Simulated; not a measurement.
This input was run:

```
crystal:
  lattice:
    - [4.3702240539, 0.0, 0.0]
    - [0.0, 4.3702240539, 0.0]
    - [0.0, 0.0, 4.3702240539]
  atoms:
    - { symbol: Al, position: [0.5, 0.5, 0.0] }
    - { symbol: Al, position: [0.5, 0.0, 0.5] }
    - { symbol: Al, position: [0.0, 0.5, 0.5] }
    - { symbol: Ga, position: [0.0, 0.0, 0.0] }
    - { symbol: "N", position: [0.7448945398, 0.7448945398, 0.2551054602] }
    - { symbol: "N", position: [0.7448945398, 0.2551054602, 0.7448945398] }
    - { symbol: "N", position: [0.2551054602, 0.7448945398, 0.7448945398] }
    - { symbol: "N", position: [0.2551054602, 0.2551054602, 0.2551054602] }
basis:
  ecutwfc: 420
kpoints:
  mp_grid: { grid: [6, 6, 6] }
hamiltonian:
  xc: lda
scf:
  occupations: { method: gaussian, width: 0.02 }
output:
  eigenvalues: true
  states_by_energy: {}
checkpoint:
  read: start.run
  write: ck
  compress: false
  write_wavefunctions: false
  write_every: 100000
```

Command:
```bash
dft run input.yaml --threads 2 --pin off --max-ram 6144MiB --backend cpu --events-out ev --progress --plain --runs-dir out
```

What does rigid-band transport give for the Seebeck coefficient?

At 300 K and 10¹⁹ cm⁻³ the Seebeck coefficient is 533 μV/K for holes and −285 μV/K for electrons; the larger size for holes shows the larger density-of-states mass of the valence band. At 300 K it goes from 731 to 145 μV/K for holes and from −480 to −29 μV/K for electrons between 10¹⁸ cm⁻³ and 10²¹ cm⁻³, so its size falls as carriers are added. At 10¹⁹ cm⁻³ the hole value goes from 533 to 652 μV/K on heating to 900 K. The largest power factor over τ is for p type at 10²¹ cm⁻³ and 900 K, about 13 × 10¹¹ W m⁻¹ K⁻² s⁻¹.

The bands are interpolated from a finite k mesh, so the values are approximate.

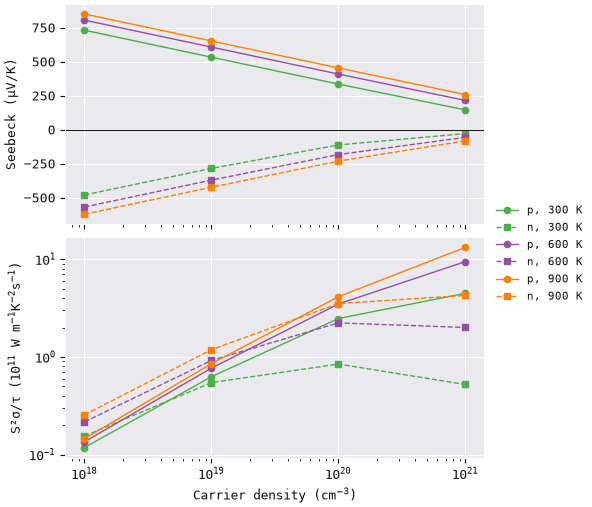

Seebeck coefficient and power factor over the relaxation time against doping (rigid bands, constant relaxation time).

The run behind this (8 atoms in its input, 2 SCF iterations) took 4.2 min of wall time on 2 threads of Intel Xeon at 2.5 GHz (Skylake/Cascade Lake), with a peak memory of 0.9 GiB. The host was shared with other jobs. The program was a development build.
